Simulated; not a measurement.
## Geometry relaxation, with input and output: Lu₂Mo₂C₃ (part 3 of 3)

The same run, continued: Lu₂Mo₂C₃ (C2/m, 7 atoms in the cell); DFT PBEsol, scalar-relativistic, plane waves, PAW, no spin polarisation; cutoff 420 eV, 10×10×6 k-mesh, Gaussian smearing of 0.05 eV. The structure derives from a Materials Project entry.

Geometry of the input (Å; fractional positions):
```
5.6193  -1.6698  0.0000
5.6193  1.6698  0.0000
-1.8439  0.0000  5.2846
C  0.2701  0.2701  0.2482
C  0.7299  0.7299  0.7518
C  0.0000  0.0000  0.0000
Lu 0.6160  0.6160  0.3173
Lu 0.3840  0.3840  0.6827
Mo 0.8522  0.8522  0.1328
Mo 0.1478  0.1478  0.8672
```

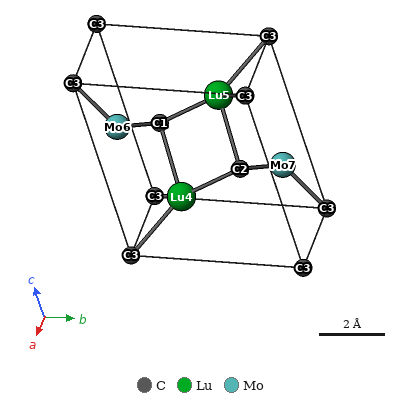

*The geometry at step 9 of the log (ball-and-stick view of the reduced cell, seen at an oblique angle; atoms are numbered from 1 in the order of the input).*

Key numbers

```json
{"quantity": "outcome", "value": "converged"}
{"quantity": "space group (tolerance 0.01 Å)", "value": "C2/m (12)"}
{"quantity": "electrons treated", "value": "90"}
{"quantity": "free energy", "value": "−39760.8681 eV"}
{"quantity": "Fermi energy", "value": "17.222 eV"}
{"quantity": "gap on the k-point mesh", "value": "none (metallic)"}
{"quantity": "pressure", "value": "0.00 GPa"}
{"quantity": "final volume", "value": "95.61 Å³"}
{"quantity": "largest force (length of the vector) at the end", "value": "0.001 eV/Å"}
{"quantity": "final cell", "value": "a = 5.809 Å, b = 5.809 Å, c = 5.534 Å, α = 108.72°, β = 108.72°, γ = 32.91°"}
{"quantity": "wall time", "value": "88 s (CPU time 11 min)"}
{"quantity": "peak memory", "value": "1.1 GiB"}
```

Hardware used: 8 threads of Arm Neoverse V1. The host was shared with other jobs. The program was a development build.
